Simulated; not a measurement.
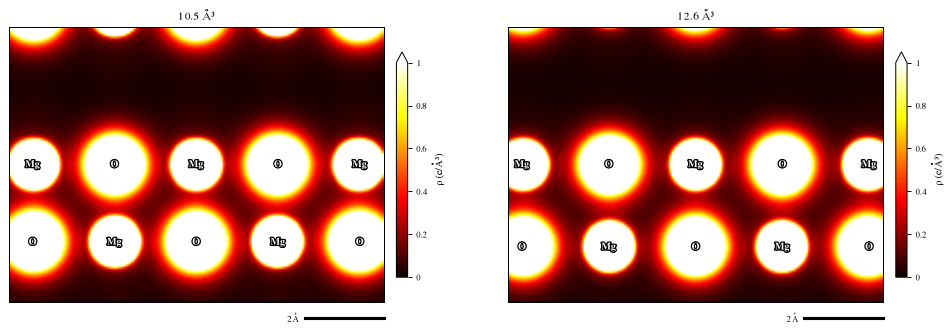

MgO. The valence electron density of cells scaled evenly to different volumes (given per atom above each panel), on the (110) plane of each (indices in the axes of the cell below), at one length scale and on one colour scale.

A structure from a database of computed crystals, not necessarily the ambient phase; PAW files of the earlier set (soft_1).

All numbers below come from DFT PBE, scalar-relativistic, plane waves, PAW.

Core electrons are frozen (PAW), and the valence fields are smoothed inside the atomic spheres.

The largest cell:

```
Mg O
1.0
     3.62700    0.00000    0.00000
    -1.81350    3.14107    0.00000
     0.00000    0.00000    4.40900
Mg O
2 2
Direct
  0.66667 0.33333 0.75000
  0.33333 0.66667 0.25000
  0.66667 0.33333 0.25000
  0.33333 0.66667 0.75000
```

| volume (Å³/atom) | Mg–O contact in the plane (Å) | ρ at its midpoint (e/Å³) | pressure (GPa) | gap on the mesh (eV) | 
| --- | --- | --- | --- | --- |
| 10.49 | 1.972 | 0.447 | 11.8 | 3.69 | 
| 10.82 | 1.992 | ? | ? | ? | 
| 12.56 | 2.094 | 0.355 | −10.0 | 2.78 | 

**Estimate the missing row, and compare with the calculation.**

Over the known rows ln ρ falls by 1.89 per Å of Mg–O distance (the line through the two), which gives 0.430 e/Å³ at 1.992 Å; the calculation gives 0.427 e/Å³. For the pressure, a straight line in volume between the neighbouring rows gives 8.3 GPa; the calculation gives 6.9, lower because pressure rises ever faster on compression. For the gap on the mesh, a straight line in volume between the neighbouring rows gives 3.54 eV; the calculation gives 3.53.

Cost: 3 timed runs behind this (PBE single point; inputs of 4 atoms) needed 2.6 to 2.9 s of wall time each, on one thread of Intel Xeon Platinum 8488C (Sapphire Rapids). Launch command: `dft run input.yaml --threads 1 --pin off --max-ram 2048MiB --backend cpu --events-out ev --progress --plain --runs-dir out`. The hosts were shared, and the program was a development build.
